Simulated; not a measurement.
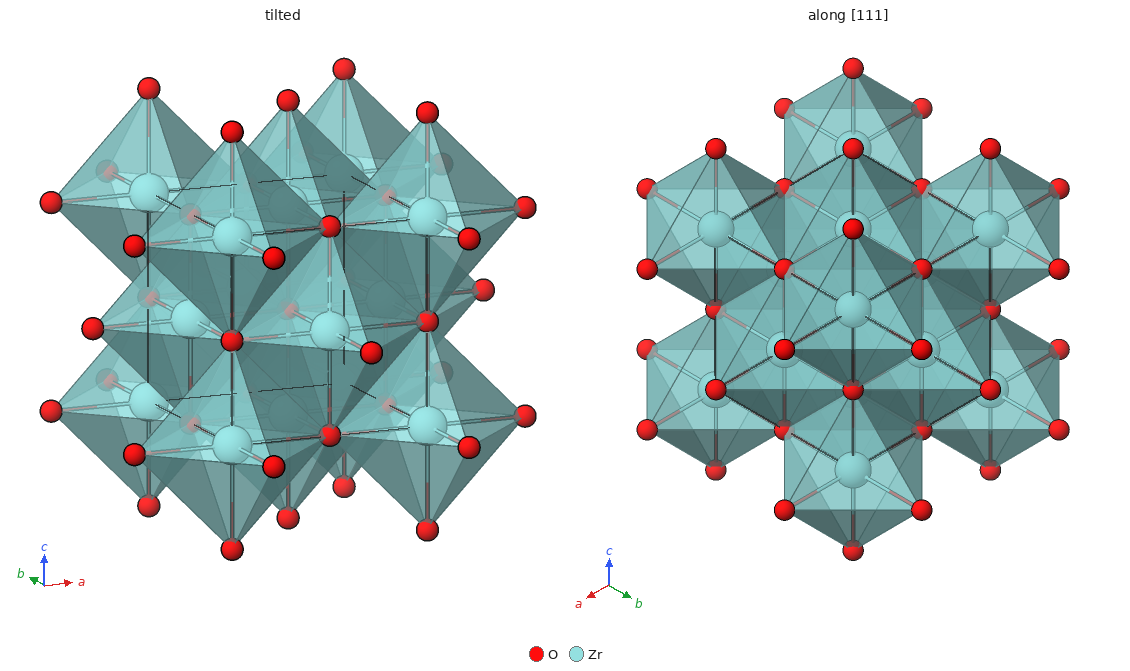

The image is a polyhedral drawing of a crystal, viewed slightly off an axis and along [111]. Lines trace the edges of the drawn cell (a repeat of the simulation cell). Some neighbours outside the box are added. Cell: a = 4.620 Å, b = 4.620 Å, c = 4.620 Å, α = 90.00°, β = 90.00°, γ = 88.85°.

Notes on the structure:

This is ZrO. Strictly the space group is Immm (No. 71, within 0.01 Å). It is a distorted form of a face-centred cubic structure, space group Fm-3m (No. 225) within 0.25 Å: rock salt (NaCl type). In the cell are 4 Zr, 4 O, which makes 4 formula units. The polyhedra are ZrO6 octahedra; they share corners and edges. O is linked to six Zr in an octahedral arrangement at about 2.3 Å. Zr bonds to six O in an octahedral arrangement at about 2.3 Å. Some metal-metal contacts may not be counted. The bonds build a three-dimensional framework.

The cell started as a structure as deposited in the Crystallography Open Database. The cell was then strained or its atoms displaced on purpose. The program was used for an electronic-structure calculation on it.

The run behind this (2 atoms in its input) needed 25 s of wall time on one thread (processor not recorded). Launch command: `dft run input.yaml --threads 1 --pin off --max-ram 2048MiB --backend cpu --events-out ev --progress --plain --runs-dir out`. The program was a development build.
